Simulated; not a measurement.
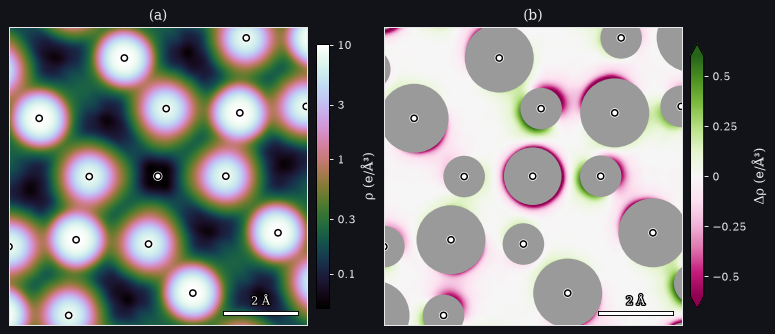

A point defect in TiO2, in a 48-site supercell (relaxed): (a) valence pseudo-density and (b) its difference from the perfect crystal, on a plane through the defect site (centre) and two of its neighbours; periodic copies of the defect may show near the edges. Circles mark nuclei; grey discs cover the cores in (b).

Host space group Imma; k mesh 2×2×2, Gaussian smearing of 0.05 eV; spin-polarised. The host cell comes from a database of computed structures, not from a measurement. Periodic copies of the defect are only 6.6 Å apart, so its states may overlap. The defect started at one place with small seeded moments; other sites and spin states weren't tried.

All numbers below come from DFT PBE, scalar-relativistic, plane waves, PAW.

**Which defect is it: an oxygen vacancy, Al on a titanium site or interstitial Li?**

Al on a titanium site: the site holds an atom whose density differs from that of its host twins. Counted by group (filled d shells left out), the cell holds 1 valence electron fewer than the perfect one, and no moment. The electron count is odd, yet no moment remains: both spins share partly filled bands (by smearing, or filled at some k-points only), which isn't shown to be the ground state.

Run times: 4.1 min (neutral defect) and 17 s (perfect supercell), on 4 threads of Arm Neoverse V1 (shared host).
